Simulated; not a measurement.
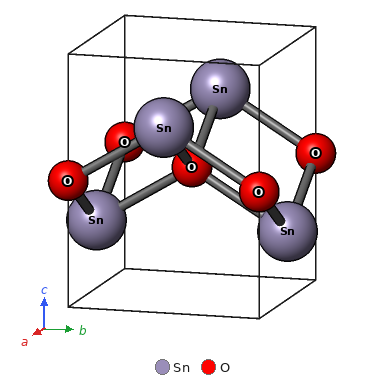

System: SnO, space group P4/nmm (No. 129). The picture shows the conventional cell.

Starting cell:
```yaml
crystal:
  lattice:
    - [2.69239, -2.69239, 0.00000]
    - [2.69239, 2.69239, 0.00000]
    - [0.00000, 0.00000, 9.88135]
  atoms:
    - { symbol: Sn, position: [0.75009, 0.24991, 0.86610] }
    - { symbol: Sn, position: [0.24991, 0.75009, 0.13390] }
    - { symbol: Sn, position: [0.74991, 0.25009, 0.36610] }
    - { symbol: Sn, position: [0.25009, 0.74991, 0.63390] }
    - { symbol: O, position: [0.24990, 0.25010, 0.25000] }
    - { symbol: O, position: [0.75010, 0.74990, 0.75000] }
    - { symbol: O, position: [0.25010, 0.24990, 0.75000] }
    - { symbol: O, position: [0.74990, 0.75010, 0.25000] }
```

Input of one of the runs behind the figure:
```
crystal:
  lattice:
    - [2.5975842484, -2.5975905004, 0.0]
    - [2.5975842484, 2.5975905004, 0.0]
    - [0.0, 0.0, 9.0081938693]
  atoms:
    - { symbol: Sn, position: [0.7500234922, 0.2499765078, 0.8737345058] }
    - { symbol: Sn, position: [0.2499765078, 0.7500234922, 0.1262654942] }
    - { symbol: Sn, position: [0.7499765078, 0.2500234922, 0.3737345058] }
    - { symbol: Sn, position: [0.2500234922, 0.7499765078, 0.6262654942] }
    - { symbol: O, position: [0.2499722528, 0.2500277472, 0.25] }
    - { symbol: O, position: [0.7500277472, 0.7499722528, 0.75] }
    - { symbol: O, position: [0.2500277472, 0.2499722528, 0.75] }
    - { symbol: O, position: [0.7499722528, 0.7500277472, 0.25] }
basis:
  ecutwfc: 500
kpoints:
  mp_grid: { grid: [10, 10, 4] }
hamiltonian:
  xc: r2scan
scf:
  occupations: { method: gaussian, width: 0.1 }
output:
  forces: true
  stress: true
  eigenvalues: true
  write_density: true
  write_potential: true
  elf: true
  volumetric_format: npy
relax:
  adjacent_minimum: "off"
  f_tol: 0.008
  max_steps: 50
  cell: { stress_tol: 0.08, p_target: 8.0 }
```

Command:
```bash
dft run input.yaml --threads 2 --pin off --max-ram 5120MiB --backend cpu --events-out ev --progress --plain --runs-dir out
```

Computed with an electronic-structure code: volume, enthalpy and cell of a crystal along a series of hydrostatic pressures at zero temperature, keeping its symmetry; changes are against the given cell; the k mesh follows the cell and the gap; plane waves with PAW datasets, Γ-centred k mesh; energies extrapolated to zero smearing. Level: r2SCAN, no spin polarisation.

- wave cutoff: 500 eV
- occupations: Gaussian
- k mesh at zero pressure: 10×10×4
- smearing width at zero pressure: 0.02 eV

The change of b equals the change of a.

What does the calculation give for the volume change, change of a, change of c and enthalpy change against applied pressure? The applied pressure takes the values 0, 3, 8, 15, 30 GPa.

The volume change falls from 0.00 % at applied pressure 0 GPa to −28.11 % at 30 GPa. The change of a falls from 0.00 % at applied pressure 0 GPa to −6.53 % at 30 GPa. The change of c falls from 0.00 % at applied pressure 0 GPa to −17.70 % at 30 GPa. The enthalpy change rises from 0.00 eV/atom at applied pressure 0 GPa to 2.71 eV/atom at 30 GPa.

| applied pressure (GPa) | volume change (%) | change of a (%) | change of c (%) | enthalpy change (eV/atom) |
| --- | --- | --- | --- | --- |
| 0 | 0.00 | 0.00 | 0.00 | 0.00 |
| 3 | −8.08 | −0.91 | −6.37 | 0.32 |
| 8 | −15.28 | −2.59 | −10.72 | 0.81 |
| 15 | −21.11 | −4.31 | −13.85 | 1.45 |
| 30 | −28.11 | −6.53 | −17.70 | 2.71 |

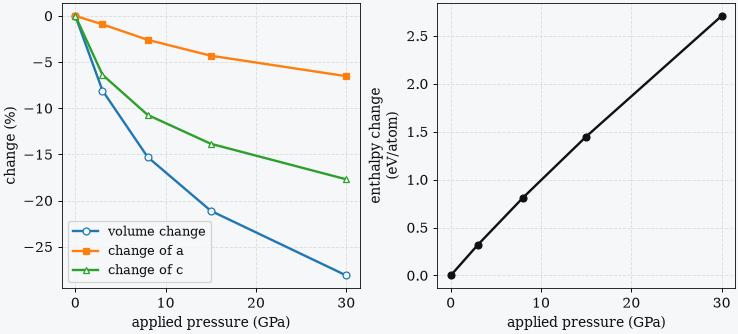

Limits of the calculation: a crossing between the sampled k points may be missed; narrow smearing for a metal; structure snapped to symmetry.

Run times: 5 timed runs behind this (inputs of 8 atoms) took 1.9 to 5.5 min of wall time each (median 4.1 min), on 2 threads of Arm Neoverse V1. Of these: r2SCAN cell relaxation, 1.9 min. The hosts were shared with other jobs. The program was a development build.
